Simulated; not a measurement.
Single-point calculation, with input and output: Ga₂₄Sb₂₄N (charge −1) (part 1 of 2)

Ga₂₄Sb₂₄N (defect cell, 49 atoms in the cell, total charge −1), computed with DFT PBE, scalar-relativistic, plane waves, PAW, spin-polarised.

The structure derives from a Materials Project entry.

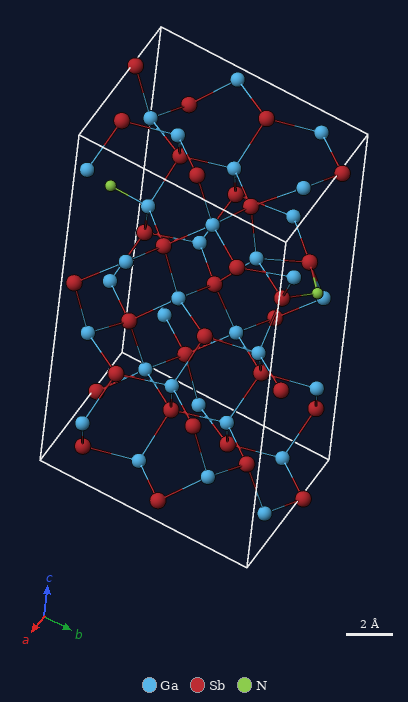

Fig. 1: The structure as given in the input (ball-and-stick view of the cell of the calculation, seen at an oblique angle).

### Summary

```csv
quantity,value
outcome,converged
electrons treated,678
free energy,−246799.9306 eV
Fermi energy,7.816 eV
gap on the k-point mesh,0.06 eV
net moment of the cell,0.00 μB
integrated absolute moment,0.00 μB
largest force (length of the vector),0.186 eV/Å
hardware,"8 threads of Arm Neoverse N1, 98 GiB of memory available, shared host"
wall time,3.1 min (CPU time 23 min)
peak memory,3.2 GiB
```

### Remarks

Warnings of the run: some starting moments were not kept. The k-point mesh is coarse for a cell of this size, so the results may not be converged.

### Input file
```yaml
crystal:
  lattice:
    - [6.480779, -3.741679, 7.132965]
    - [-6.480779, 3.741679, 7.132965]
    - [-6.480779, -11.225038, -7.132964]
  atoms:
    - { symbol: Ga, position: [0.0873408581, 0.4045811301, 0.0005844158] }
    - { symbol: Ga, position: [0.5760377591, 0.9176789471, -0.000936318] }
    - { symbol: Ga, position: [0.7589893519, 0.5810157206, 0.835022288] }
    - { symbol: Ga, position: [0.2593707441, 0.0833499419, 0.8330949127] }
    - { symbol: Ga, position: [0.4434696332, 0.6998956609, 0.6666573997], spin: 0.2 }
    - { symbol: Ga, position: [0.9162759724, 0.2559040219, 0.6666708799] }
    - { symbol: Ga, position: [0.0930293001, 0.9170787731, 0.5003677363] }
    - { symbol: Ga, position: [0.5906463768, 0.4126993758, 0.4982064944] }
    - { symbol: Ga, position: [0.753332213, 0.0704759311, 0.3328767685] }
    - { symbol: Ga, position: [0.2435644651, 0.5852425149, 0.3343962491] }
    - { symbol: Ga, position: [0.414404982, 0.2454299057, 0.1660708847] }
    - { symbol: Ga, position: [0.9151543804, 0.746077127, 0.1672484006] }
    - { symbol: Ga, position: [0.1502021018, 0.8350291215, 0.000418953] }
    - { symbol: Ga, position: [0.665219291, 0.3449205516, 0.0013688864] }
    - { symbol: Ga, position: [0.8391999369, 0.0052549631, 0.8409619958] }
    - { symbol: Ga, position: [0.3150003204, 0.5091188789, 0.8371054781] }
    - { symbol: Ga, position: [0.4706288638, 0.1868555263, 0.6665815814], spin: 0.2 }
    - { symbol: Ga, position: [0.0382862726, 0.7177071458, 0.6667689732] }
    - { symbol: Ga, position: [0.1443023752, 0.3387577123, 0.4962262968] }
    - { symbol: Ga, position: [0.6649754031, 0.8306409903, 0.4923837838] }
    - { symbol: Ga, position: [0.8164121697, 0.5014506643, 0.3329497385] }
    - { symbol: Ga, position: [0.3306326451, 0.0099931744, 0.3319243109] }
    - { symbol: Ga, position: [0.490254085, 0.6695288141, 0.167286917] }
    - { symbol: Ga, position: [-0.0105078115, 0.1691768927, 0.1662848539] }
    - { symbol: Sb, position: [0.2558236008, 0.6100475304, 0.0046611168] }
    - { symbol: Sb, position: [0.7562208557, 0.1099109166, -0.0010232751] }
    - { symbol: Sb, position: [0.9337417974, 0.7692553891, 0.8246775856] }
    - { symbol: Sb, position: [0.4288199606, 0.2920138726, 0.8420930929] }
    - { symbol: Sb, position: [0.6193442736, 0.8926806556, 0.6666595387], spin: 0.2 }
    - { symbol: Sb, position: [0.090472601, 0.4590542316, 0.6667677468] }
    - { symbol: Sb, position: [0.2532724203, 0.1167661383, 0.4910230006] }
    - { symbol: Sb, position: [0.7760280317, 0.6111536974, 0.5088022423] }
    - { symbol: Sb, position: [0.9173603005, 0.2720693378, 0.3287614146] }
    - { symbol: Sb, position: [0.4239979135, 0.7773397483, 0.3344397095] }
    - { symbol: Sb, position: [0.5903707036, 0.4393109066, 0.1643841036] }
    - { symbol: Sb, position: [0.0926418923, 0.9419080982, 0.168975094] }
    - { symbol: Sb, position: [0.344425204, 0.0127822468, -0.0014374955] }
    - { symbol: Sb, position: [0.8641632833, 0.5155462643, 0.0013053904] }
    - { symbol: Sb, position: [0.0256647222, 0.1771254089, 0.8279747442] }
    - { symbol: Sb, position: [0.5276222447, 0.6720594997, 0.845479038] }
    - { symbol: Sb, position: [0.6799797378, 0.3443030652, 0.6665486395] }
    - { symbol: Sb, position: [0.2852215376, 0.8939488967, 0.6667034636] }
    - { symbol: Sb, position: [0.348765736, 0.4930175146, 0.487914608] }
    - { symbol: Sb, position: [0.8642974979, 0.0156558487, 0.5055001029] }
    - { symbol: Sb, position: [0.0125279343, 0.681093244, 0.3348499949] }
    - { symbol: Sb, position: [0.5294785137, 0.1809007103, 0.3320086265] }
    - { symbol: Sb, position: [0.6838040113, 0.8435154829, 0.1622462165] }
    - { symbol: Sb, position: [0.1881180038, 0.3479269503, 0.1710872281] }
    - { symbol: "N", position: [0.4633976431, 0.0026982939, 0.6663478132], spin: 0.2 }
magnetization:
  spin_polarized: true
total_charge: -1
basis:
  ecutwfc: 420
  fft_grid_basis: typed
kpoints:
  mp_grid: { grid: [1, 1, 1] }
hamiltonian:
  xc: pbe
  pseudopotentials: { kind: paw }
scf:
  occupations: { method: gaussian, width: 0.05 }
output:
  forces: true
  stress: false
  eigenvalues: true
  bader: true
  write_density: true
  volumetric_format: npy
  populations: true
```

Command:
```bash
dft run input.yaml --threads 8 --pin off --max-ram 16384MiB --backend cpu --events-out ev --progress --plain --runs-dir out
```

### Output
```
Engine: dft, aarch64-unknown-linux-gnu
Pseudopotentials: kind: paw
Pseudopotential: Ga, paw, valence charge 13, recommended cutoff 420 eV (normal), Ga.paw
Pseudopotential: Sb, paw, valence charge 15, recommended cutoff 420 eV (normal), Sb.paw
Pseudopotential: N, paw, valence charge 5, recommended cutoff 420 eV (normal), N.paw
Functional definition: PBE
  parameter kappa = 0.804
  parameter beta = 0.06672455060314922
  exchange = pbe_x(kappa = kappa, mu = beta*pi^2/3)
  correlation = pbe_c(beta = beta)
Crystal: 49 atoms, lattice volume = 1383.738 Å³
Basis set: ecut = 420 eV, 27057 PW (Γ), exchange–correlation on 144×144×200 points (8 copies of the dense FFT grid, shifted against one another)
Bands: 408, of which v1, the nominal top of the filled ones, is band 339 counted from 1 (338 counted from 0)
Symmetry: 1 space group operations
Space group: P1 (ITA 1), of the structure as read, at distance tolerance 1.1e-4 Å
Magnetic group: BNS 1.1 (UNI 1), of the structure as read, at distance tolerance 1.1e-4 Å
k-points: 1
Non-local potential: Ga, projectors of the file, l = 0: 2, l = 1: 2, l = 2: 3, l = 3: 1
Non-local potential: Sb, projectors of the file, l = 0: 2, l = 1: 2, l = 2: 2, l = 3: 2
Non-local potential: N, projectors of the file, l = 0: 2, l = 1: 2, l = 2: 1
PAW form: soft (Blöchl's): semilocal exchange-correlation on the pseudo side does not see the compensation charge
PAW one-centre angular grid: Ga, 590 points (default); XC on 64 Gauss nodes
PAW one-centre angular grid: Sb, 590 points (default); XC on 64 Gauss nodes
PAW one-centre angular grid: N, 110 points (default); XC on 64 Gauss nodes
Initial density: superposition of atomic densities (chi_scale 0.1, normalization cell, long waves kept (reshape's long-wave potential 0.39 eV rms))
Starting moments: Σ|m| = 0.8 μB on 4 of 49 sites
Initial wavefunctions: pseudopotential atomic-orbital guess
Functional: x = pbe(κ = 0.804, μ = 0.2195149727645171), c = pbe(β = 0.06672455060314922)
SCF iter   1: F=—  HF=-246802.607171 eV  |F-HF|=—  |Δ(HF+E_count)|=         —  Δρ=1.45e-2 (↑1.45e-2 ↓1.40e-2)  dr2=2.28e1  dr2_m=1.95e-1  M=0.334 μB ∫|m|=0.396 μB  β_m=0.30  ethr=3.10e-3  ⟨swp⟩=6.0  Hψ=3062  notcnv=0
preconditioner: auto → Kerker (q_TF=auto, 2.422 Å⁻¹)  [metal: Δε(μ)=0.042 eV  Ē_g=13.246 eV  σ=0.050 eV  W_gap=0.44  n_scr=316 (ndim 8)  ℏωp=20.9 eV  f_vac=0.020  D(μ)=28.67/eV (n_scr^D=166)]
spin=Collinear: Kerker preconditioning applied to the charge; magnetization (m = ρ↑ − ρ↓) channel mixes plain (no charge-response kernel on spin).
SCF iter   2: F=—  HF=-246801.431639 eV  |F-HF|=—  |Δ(HF+E_count)|=    1.18e0  Δρ=1.10e-2 (↑1.10e-2 ↓1.09e-2)  dr2=1.19e1  dr2_m=1.00e-1  M=0.339 μB ∫|m|=0.378 μB  β_m=0.30  ethr=3.10e-3  ⟨swp⟩=1.0  Hψ=940  notcnv=0  defer=4
SCF iter   3: F=—  HF=-246800.364620 eV  |F-HF|=—  |Δ(HF+E_count)|=    1.07e0  Δρ=5.29e-3 (↑5.29e-3 ↓5.24e-3)  dr2=4.31e0  dr2_m=5.17e-2  M=0.316 μB ∫|m|=0.354 μB  β_m=0.30  ethr=1.75e-3  ⟨swp⟩=2.0  Hψ=980  notcnv=0  defer=48
SCF iter   4: F=—  HF=-246799.978260 eV  |F-HF|=—  |Δ(HF+E_count)|=   3.86e-1  Δρ=2.75e-3 (↑2.75e-3 ↓2.71e-3)  dr2=1.11e0  dr2_m=2.77e-2  M=0.229 μB ∫|m|=0.268 μB  β_m=0.30  ethr=6.36e-4  ⟨swp⟩=2.0  Hψ=979  notcnv=0  defer=124
SCF iter   5: F=—  HF=-246799.916087 eV  |F-HF|=—  |Δ(HF+E_count)|=   6.22e-2  Δρ=2.01e-3 (↑1.94e-3 ↓2.01e-3)  dr2=3.47e-1  dr2_m=1.50e-2  M=0.152 μB ∫|m|=0.192 μB  β_m=0.30  ethr=1.64e-4  ⟨swp⟩=2.0  Hψ=1632  notcnv=0  defer=124
SCF iter   6: F=—  HF=-246799.922731 eV  |F-HF|=—  |Δ(HF+E_count)|=   6.64e-3  Δρ=1.21e-3 (↑1.21e-3 ↓1.16e-3)  dr2=9.07e-2  dr2_m=7.97e-3  M=0.134 μB ∫|m|=0.169 μB  β_m=0.30  ethr=5.12e-5  ⟨swp⟩=2.0  Hψ=1384  notcnv=0  defer=124
SCF iter   7: F=—  HF=-246799.924892 eV  |F-HF|=—  |Δ(HF+E_count)|=   2.16e-3  Δρ=9.03e-4 (↑9.03e-4 ↓7.71e-4)  dr2=4.47e-2  dr2_m=4.24e-3  M=0.127 μB ∫|m|=0.156 μB  β_m=0.30  ethr=1.34e-5  ⟨swp⟩=2.0  Hψ=1372  notcnv=0  defer=124
SCF iter   8: F=—  HF=-246799.928177 eV  |F-HF|=—  |Δ(HF+E_count)|=   3.29e-3  Δρ=5.56e-4 (↑5.56e-4 ↓5.16e-4)  dr2=1.24e-2  dr2_m=2.33e-3  M=0.112 μB ∫|m|=0.139 μB  β_m=0.30  ethr=6.60e-6  ⟨swp⟩=2.0  Hψ=1372  notcnv=0  defer=124
Mixer restart at iter 8: flushing history
spin-set hold released at iteration 8 (site moments contracting): the magnetisation degrees of freedom join the quasi-Newton model from the next iteration; the mixer history was flushed
SCF iter   9: F=—  HF=-246799.928047 eV  |F-HF|=—  |Δ(HF+E_count)|=   1.31e-4  Δρ=4.15e-4 (↑4.15e-4 ↓3.93e-4)  dr2=9.82e-3  dr2_m=1.29e-3  M=0.100 μB ∫|m|=0.123 μB  β_m=0.63  ethr=1.82e-6  ⟨swp⟩=1.5  Hψ=693  notcnv=0  defer=124
preconditioner: auto → Resta (q_TF=auto, 2.422 Å⁻¹)  ε∞=3.4  [insulator: Δε(μ)=0.052 eV  Ē_g=13.615 eV  σ=0.050 eV  W_gap=0.54  n_scr=316 (ndim 8)  ℏωp=20.9 eV  f_vac=0.075  D(μ)=32.24/eV (n_scr^D=204)  ε∞_Penn≈3.4]
spin=Collinear: Resta preconditioning applied to the charge; magnetization (m = ρ↑ − ρ↓) channel mixes plain (no charge-response kernel on spin).
SCF iter  10: F=—  HF=-246799.929520 eV  |F-HF|=—  |Δ(HF+E_count)|=   1.47e-3  Δρ=1.73e-4 (↑1.73e-4 ↓1.15e-4)  dr2=2.03e-3  dr2_m=6.92e-5  M=0.059 μB ∫|m|=0.072 μB  β_m=0.60  ethr=1.45e-6  ⟨swp⟩=2.0  Hψ=1372  notcnv=0  defer=124
SCF iter  11: F=—  HF=-246799.929714 eV  |F-HF|=—  |Δ(HF+E_count)|=   1.94e-4  Δρ=7.46e-5 (↑6.41e-5 ↓7.46e-5)  dr2=4.93e-4  dr2_m=2.39e-5  M=0.045 μB ∫|m|=0.055 μB  β_m=0.75  ethr=2.99e-7  ⟨swp⟩=2.0  Hψ=1132  notcnv=0  defer=124
SCF iter  12: F=—  HF=-246799.930106 eV  |F-HF|=—  |Δ(HF+E_count)|=   3.92e-4  Δρ=3.34e-5 (↑3.34e-5 ↓2.92e-5)  dr2=1.45e-4  dr2_m=3.83e-6  M=0.027 μB ∫|m|=0.032 μB  β_m=0.70  ethr=7.27e-8  ⟨swp⟩=2.0  Hψ=1132  notcnv=0  defer=124
SCF iter  13: F=—  HF=-246799.930154 eV  |F-HF|=—  |Δ(HF+E_count)|=   4.84e-5  Δρ=1.48e-5 (↑1.34e-5 ↓1.48e-5)  dr2=1.07e-5  dr2_m=8.72e-7  M=0.017 μB ∫|m|=0.020 μB  β_m=0.70  ethr=2.14e-8  ⟨swp⟩=2.0  Hψ=1132  notcnv=0  defer=124
SCF iter  14: F=—  HF=-246799.930547 eV  |F-HF|=—  |Δ(HF+E_count)|=   3.93e-4  Δρ=8.71e-6 (↑8.71e-6 ↓8.37e-6)  dr2=4.17e-6  dr2_m=3.10e-7  M=0.011 μB ∫|m|=0.013 μB  β_m=0.69  ethr=1.58e-9  ⟨swp⟩=2.5  Hψ=1257  notcnv=0  defer=124
SCF iter  15: F=—  HF=-246799.930549 eV  |F-HF|=—  |Δ(HF+E_count)|=   2.24e-6  Δρ=5.26e-6 (↑4.87e-6 ↓5.26e-6)  dr2=1.20e-6  dr2_m=1.64e-7  M=0.008 μB ∫|m|=0.010 μB  β_m=0.75  ethr=6.15e-10  ⟨swp⟩=2.5  Hψ=1133  notcnv=0  defer=124
SCF iter  16: F=—  HF=-246799.930550 eV  |F-HF|=—  |Δ(HF+E_count)|=   1.01e-6  Δρ=2.75e-6 (↑2.63e-6 ↓2.75e-6)  dr2=1.96e-7  dr2_m=7.08e-8  M=0.005 μB ∫|m|=0.006 μB  β_m=0.73  ethr=1.78e-10  ⟨swp⟩=2.0  Hψ=1132  notcnv=0  defer=124
SCF iter  17: F=—  HF=-246799.930551 eV  |F-HF|=—  |Δ(HF+E_count)|=   3.36e-7  Δρ=1.47e-6 (↑1.40e-6 ↓1.47e-6)  dr2=1.20e-8  dr2_m=2.39e-8  M=0.003 μB ∫|m|=0.004 μB  β_m=0.86  ethr=1.47e-11  ⟨swp⟩=12.0  Hψ=4422  notcnv=0
SCF iter  18: F=—  HF=-246799.930551 eV  |F-HF|=—  |Δ(HF+E_count)|=   1.04e-7  Δρ=7.91e-7 (↑7.53e-7 ↓7.91e-7)  dr2=5.44e-9  dr2_m=6.50e-9  M=0.002 μB ∫|m|=0.002 μB  β_m=0.89  ethr=1.77e-12  ⟨swp⟩=3.0  Hψ=2060  notcnv=0
SCF iter  19: F=—  HF=-246799.930551 eV  |F-HF|=—  |Δ(HF+E_count)|=   2.38e-8  Δρ=4.39e-7 (↑4.09e-7 ↓4.39e-7)  dr2=4.66e-9  dr2_m=1.59e-9  M=0.001 μB ∫|m|=0.001 μB  β_m=0.83  ethr=1.00e-12  ⟨swp⟩=3.0  Hψ=1942  notcnv=0
SCF iter  20: F=-246799.930551 eV  HF=-246799.930551 eV  |F-HF|=8.15e-10  |Δ(HF+E_count)|=   5.38e-9  Δρ=1.81e-7 (↑1.81e-7 ↓1.49e-7)  dr2=1.86e-9  dr2_m=2.54e-10  M=0.000 μB ∫|m|=0.000 μB  ethr=1.00e-12  ⟨swp⟩=3.0  Hψ=1842  notcnv=0
SCF 1 converged in 20 iterations: F = -246799.930551 eV  dr2 = 1.86e-9
  greatest PAW one-centre occupation: 0.996 electrons in one spin orbital (limit 2), on the Sb atom at site 28 (counted from 0), in its partial waves of l = 2
```

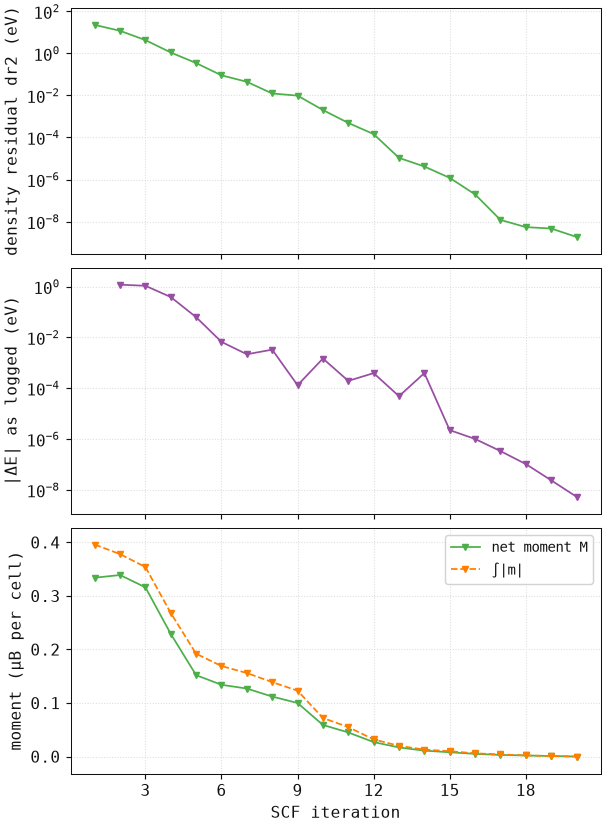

Fig. 2: Convergence of the self-consistent field: density residual dr2, size of the energy change and magnetic moment against the SCF iteration. The residual falls at every step. The net moment goes from 0.3 to 0.0 μB per cell, and ∫|m| falls to zero.

```
WARN: the starting moments were not kept: the SCF closed with an absolute magnetisation of 3.3e-4 μB, where they sum to 0.8 μB in size (4 sites). That is at most 0.1 of that sum. Measured as dr2_m measures the in/out step, that magnetisation stands 7.1e-10 eV from none, at or under the dr2_threshold of 1.0e-7 eV: it is no larger than a step whose dr2_m would equal this threshold. The system may hold no moment; this SCF shows only that its start led to no more than that. To try another start: raise the starting moments (crystal.atoms[].spin, magnetization.per_species, magnetization.initial_magnetization, or on a non-collinear deck that types none of these the spinor_matrix: blocks that start its atoms; where the total moment is fixed, keep their sum and leave initial_magnetization as it is; typed ones take the place of any that the run laid by itself, positive ones on a crystal's lanthanoids without a Hubbard term where scf.initial_density.shell_occupations: [] is typed) or, if the notice of its spin-set hold's release reads "site moments contracting" or "site moments show no strong build", lengthen the hold (scf.mixing.spin_hold: { on: { confirm: 4 } }). Each may lead to a state that holds a moment. A second SCF, from the converged charge density, with the starting moments and any scf.initial_density.shell_occupations laid on it anew, would have followed, and was not run: the deck does not ask for one (magnetization.retry_lost_moments is false, the default). To let it run, set magnetization.retry_lost_moments: true and run the deck again, where that key's refused combinations let it; where memory then withholds it, that run's warning says so.
SCF converged after 20 iterations
Magnetization: 0.0003 μB (339.0001 up, 338.9999 down)
Absolute magnetization: 0.0003 μB (∫|ρ↑−ρ↓|, with the PAW one-centre terms)
Spin contamination: 0.0000 ħ² per cell (⟨S²⟩ above its minimum at these occupations)
```
